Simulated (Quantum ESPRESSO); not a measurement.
System: CO₂ (space group I-42d).

Computed with Quantum ESPRESSO 7.5: plane-wave DFT, no spin polarisation; energies at scaled volumes of the given cell, shape and fractions fixed, counted from the fit's minimum, third-order Birch-Murnaghan fit. All runs: no spin polarisation.

- k mesh: 9×9×9
- occupations: Fermi–Dirac
- smearing width: 0.05 eV
- wave cutoff: 612.3 eV
- density cutoff: 4898 eV

Settings that differ: PBEsol: potentials GBRV-1.5-PBEsol; LDA: potentials GBRV-1.5-LDA.

Predict the pressure against volume, with one curve for each functional. The cases: PBEsol; LDA.

The fitted equilibrium volumes, smallest first, are LDA 7.497, PBEsol 7.686 Å³/atom. The fitted bulk moduli, smallest first, are PBEsol 275.3, LDA 294.9 GPa. For PBEsol, the pressure falls from 12.37 GPa at volume 7.3655 Å³/atom to −18.41 GPa at 8.3058 Å³/atom, and changes sign near 7.68 Å³/atom. For LDA, the pressure falls from 4.87 GPa at volume 7.3655 Å³/atom to −24.66 GPa at 8.3058 Å³/atom, and changes sign near 7.49 Å³/atom.

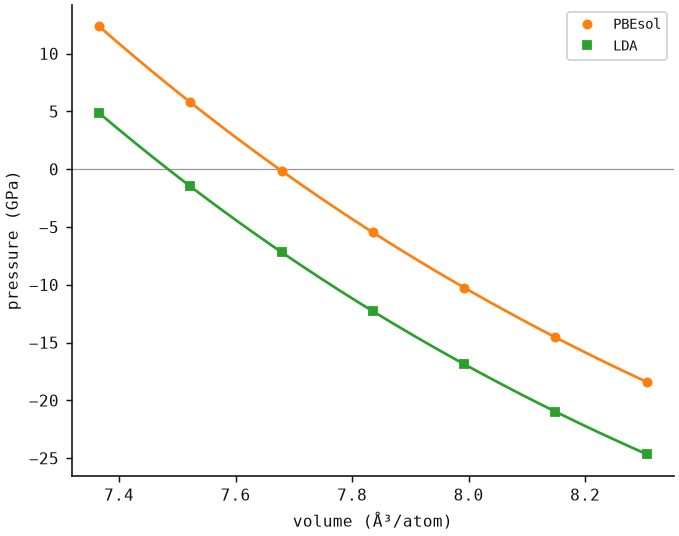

Keep in mind: the atomic fractions, and in a volume scan the shape, are frozen while scaling, which makes layered, chain and framework solids too stiff.

Wall times with 6 atoms in the input: LDA single point (7 runs), 28 to 31 s each; PBEsol single point (7 runs), 27 to 32 s each; LDA equation of state, 3.5 min; PBEsol equation of state, 3.5 min. They ran on 2 MPI ranks of Arm Neoverse V1. The times give a sense of scale, and aren't a controlled comparison. The hosts were shared, so the times are rough.
